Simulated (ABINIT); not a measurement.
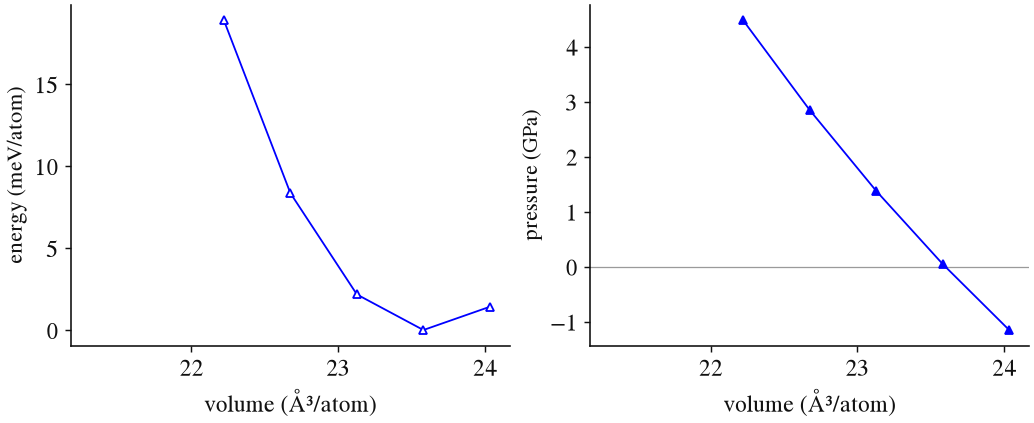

Plotted: energy and pressure against volume for AlAs, space group F-43m (No. 216).

Cell as given: a = 4.003 Å, b = 4.003 Å, c = 4.003 Å, α = 60.00°, β = 60.00°, γ = 60.00°; 2 atoms.

How it was computed, with ABINIT 10.8.3: plane-wave DFT, no spin polarisation; energies at scaled volumes of the given cell, shape and fractions fixed, counted from the fit's minimum, third-order Birch-Murnaghan fit. Level: OLYP.

k mesh 8×8×8; occupations Fermi–Dirac; smearing width 0.05 eV; potentials JTH PAW PBE v2.0 sp; wave cutoff 544.2 eV; program settings ecut fine grid 1088.46 eV.

The points at volume 21.31 Å³/atom and 21.77 Å³/atom are left out of the plot. What values does the calculation give there?

```
volume (Å³/atom)  energy (meV/atom)  pressure (GPa)
           21.31              55.10            8.29
           21.77              34.28            6.29
```

Caveats: pressures at fixed basis lie under the slope of the energies.

Cost: the OLYP equation of state behind this (2 atoms in its input) took 61 s on one thread of Arm Neoverse V1. Launch command: `abinit run.abi > log 2>&1`. The host was shared, so the time is rough.
